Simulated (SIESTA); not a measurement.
## SiO$_{2}$: 7 runs along one coordinate

System: SiO$_{2}$ (12 atoms in the cell).
Method: Kohn-Sham DFT of a periodic cell, PBEsol, PseudoDojo 0.4 standard, converted to PSML, no spin polarisation (SIESTA 5.4.2).

The 7 runs differ only in the geometry, by an even scaling of the cell at fixed fractional positions. The structure derives from a Materials Project entry.

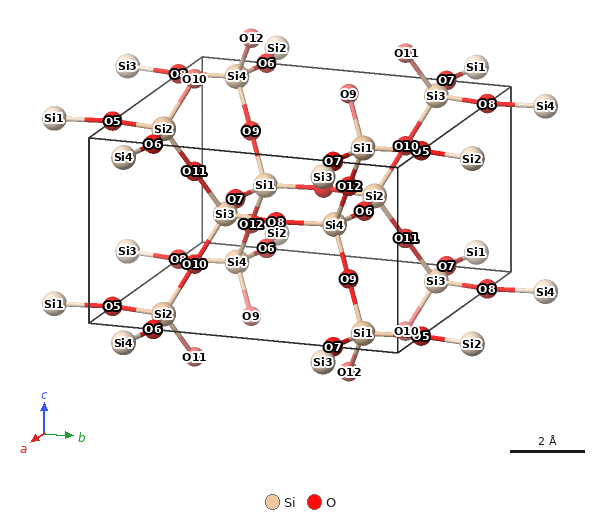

Figure 1. The structure of run 4 (ball-and-stick view of the cell 2 times as large as that of the calculation, set on its symmetry axes, seen slightly off an axis; neighbours outside the cell are drawn fainter; atoms are numbered from 1 in the order of the input). An atom can appear more than once, as a periodic image.

## Input of run 4
```
SystemName                      SiO2
SystemLabel                     SiO2
NumberOfSpecies                 2
NumberOfAtoms                   12
%block ChemicalSpeciesLabel
  1  14 Si
  2   8 O
%endblock ChemicalSpeciesLabel

LatticeConstant                 1.0 Ang
%block LatticeVectors
    -4.4720405200     4.4720405200     2.6117703500
     4.4720405200    -4.4720405200     2.6117703500
     4.4720405200     4.4720405200    -2.6117703500
%endblock LatticeVectors
AtomicCoordinatesFormat         Fractional
%block AtomicCoordinatesAndAtomicSpecies
     0.8231114200     0.8231114200     0.6462228400  1  Si
     0.1768885800     0.8231114200     0.0000000000  1  Si
     0.8231114200     0.1768885800     0.0000000000  1  Si
     0.1768885800     0.1768885800     0.3537771600  1  Si
     0.0000000000     0.7914513400     0.7914513400  2  O
     0.2085486600     0.0000000000     0.2085486600  2  O
     0.7914513400     0.0000000000     0.7914513400  2  O
     0.0000000000     0.2085486600     0.2085486600  2  O
     0.0000000000     0.0000000000     0.5000000000  2  O
     0.5000000000     0.0000000000     0.0000000000  2  O
     0.0000000000     0.5000000000     0.0000000000  2  O
     0.5000000000     0.5000000000     0.5000000000  2  O
%endblock AtomicCoordinatesAndAtomicSpecies

%block kgrid.MonkhorstPack
    4   0   0  0.0
    0   4   0  0.0
    0   0   4  0.0
%endblock kgrid.MonkhorstPack
XC.Functional                   GGA
XC.Authors                      PBEsol
PAO.BasisSize                   DZP
PAO.EnergyShift                 0.003 Ry
Mesh.Cutoff                     800 Ry
OccupationFunction              FD
ElectronicTemperature           0.05 eV
MaxSCFIterations                120
SCF.MustConverge                false
SCF.Mixer.Method                Pulay
SCF.Mixer.Weight                0.25
SCF.Mixer.History               8
SCF.DM.Tolerance                5.0e-05
SCF.H.Tolerance                 1.0e-03 eV
WriteForces                     true
Charge.Mulliken                 end
```

Command:
```bash
siesta < SiO2.fdf > SiO2.out 2>&1
```

Run 2 differs from it as follows:
```diff
-    -4.4720405200     4.4720405200     2.6117703500
-     4.4720405200    -4.4720405200     2.6117703500
-     4.4720405200     4.4720405200    -2.6117703500
+    -4.4116001309     4.4116001309     2.5764718290
+     4.4116001309    -4.4116001309     2.5764718290
+     4.4116001309     4.4116001309    -2.5764718290
```

## Results, with one run withheld

```tsv
run	volume per atom (Å³)	free energy per atom, from the lowest run given (meV)	pressure (GPa)	gap on the mesh (eV)
1	16.366	69.20	14.97	7.11
2	16.715	?	?	?
3	17.063	20.59	7.65	6.87
4	17.411	7.44	4.52	6.64
5	17.759	0.76	1.67	6.39
6	18.108	0.00	−0.92	6.13
7	18.456	4.63	−3.29	5.87
```

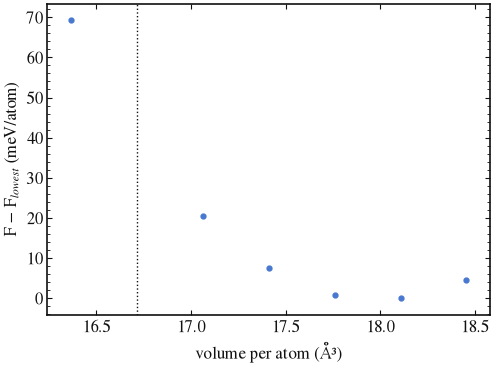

Figure 2. Free energy per atom of the runs given; the dotted line marks run 2.

Fit the runs given and predict run 2.

A cubic polynomial in V^(−2/3) (the Birch–Murnaghan form), fitted to the 6 runs given, misses them by at most 0.01 meV per atom. With x = V^(−2/3) − 0.14833 Å⁻², it reads F = 5.0197 + 4113.6 x + 7.8385e+05 x² − 2.7471e+05 x³ (meV per atom). At run 2 it gives 40.91 meV per atom, and the run itself gives 40.92. The slope of the fit gives a pressure −dF/dV of 11.11 GPa there, and the run prints 11.13 GPa. The fit has its minimum at 17.979 Å³ per atom, where V d²F/dV² gives 132 GPa. Cell shape and fractional positions are held, so this is the stiffness under even scaling; the relaxed bulk modulus wasn't computed. The gap on the mesh goes, without turning, from 7.11 eV in run 1 to 5.87 eV in run 7; run 2 has 7.01 eV. These are gaps of this functional on this mesh, which can miss the band edges; they aren't the measured gap.

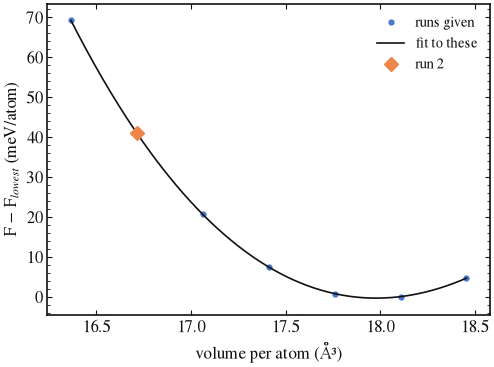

Figure 3. The fit and the withheld run.

## Some lines of the output (run 2)
```
[...]
outcell: Cell volume (Ang**3)        :    200.5754
stepf: Fermi-Dirac step function
siesta: Etot    =     -4045.987303
siesta: FreeEng =     -4045.987303
        iscf     Eharris(eV)        E_KS(eV)     FreeEng(eV)     dDmax    Ef(eV) dHmax(eV)
siesta: E_KS(eV) =            -4059.5513
siesta: E_KS - E_eggbox =     -4059.5513
siesta: Etot    =     -4059.551278
siesta: FreeEng =     -4059.551278
siesta:         Fermi =      -5.281288
siesta: Cell volume =        200.575402 Ang**3
    Orbital volume contribution        =           6.773980 eV
```

Notes: Points of doubt noted for this run: mulliken charges of long orbitals. With a small basis of atomic orbitals these values can differ much from converged plane-wave results.

Timing: 6 of the runs behind this (PBEsol single point; inputs of 12 atoms) took 2.8 to 13 min of wall time each (median 12 min), on one thread of Intel Xeon 6975P-C (Granite Rapids) or Intel Xeon at 2.5 GHz (Skylake/Cascade Lake). Launch command of the longest: `siesta SiO2.fdf > SiO2.out 2>&1`. The hosts were shared with other jobs.
